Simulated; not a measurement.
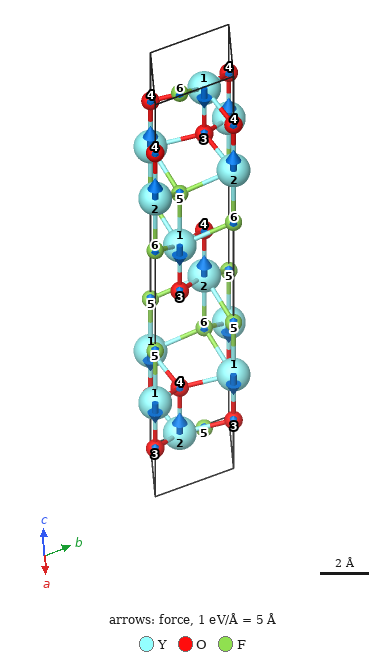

Starting geometry of crystalline YOF (set up in R-3m) with the computed forces as blue arrows. A ball-and-stick model of the conventional cell (3 times the calculation's cell), seen from a free direction. Lengths and directions refer to the drawn axes.

Case: volume × 1.10, shape and atoms relaxed.

Level of theory: DFT PBE, scalar-relativistic, plane waves, PAW.

The input:
```yaml
crystal:
  lattice:
    - [1.9629494324, 1.1333093832, 6.6319669659]
    - [-1.9629494324, 1.1333093832, 6.6319669659]
    - [0.0, -2.2666187664, 6.6319669659]
  atoms:
    - { symbol: "Y", position: [0.239336243, 0.239336243, 0.239336243] }
    - { symbol: "Y", position: [0.760663757, 0.760663757, 0.760663757] }
    - { symbol: O, position: [0.1230482913, 0.1230482913, 0.1230482913] }
    - { symbol: O, position: [0.8769517087, 0.8769517087, 0.8769517087] }
    - { symbol: F, position: [0.3718677975, 0.3718677975, 0.3718677975] }
    - { symbol: F, position: [0.6281322025, 0.6281322025, 0.6281322025] }
basis:
  ecutwfc: 420
kpoints:
  mp_grid: { grid: [6, 6, 6] }
hamiltonian:
  xc: pbe
scf:
  occupations: { method: gaussian, width: 0.02 }
output:
  forces: true
  stress: true
  eigenvalues: true
relax:
  adjacent_minimum: "off"
  f_tol: 0.01
  max_steps: 30
  cell: { stress_tol: 0.1, fix: [volume] }
```

Command:
```bash
dft run input.yaml --threads 1 --pin off --max-ram 2560MiB --backend cpu --events-out ev --progress --plain --runs-dir out
```

Q: What follows when this structure is relaxed?

A: It isn't relaxed: the largest force vector, on Y atoms, is 0.21 eV/Å. The final displacements follow the starting forces only in part (cosine between the two patterns 0.73). The largest moves relative to the cell, 0.11 Å, are those of F5 and F6. F5 goes along +c. Largest moves by element: F 0.11 Å, Y 0.07 Å, O 0.05 Å. The drawn cell changes at constant volume: a = b 3.926 → 3.856 Å (−1.8 %), c 19.896 → 20.624 Å (+3.7 %). Some distances before and after: Y1–F5 2.637 → 2.906 Å, Y1–O4 2.339 → 2.302 Å, Y1–F6 2.521 → 2.485 Å, Y1–O3 2.314 → 2.281 Å. The space group stays R-3m (No. 166). The energy falls by 3.8 meV per atom in 8 accepted moves (11 points after the start). The largest force component goes from 0.21 to 0.00046 eV/Å. Pressure: −9.95 GPa at the start and −6.85 GPa at the end. The line search rejected the trial step at point 9 of the run, counted from 0. At 2 points the geometry stayed and the basis and grid were re-selected for the new cell (energy shift of 0.4 meV per atom at most each time). Cost: 62 s on 1 thread of Arm Neoverse V1 (shared host), peak memory 0.38 GiB.
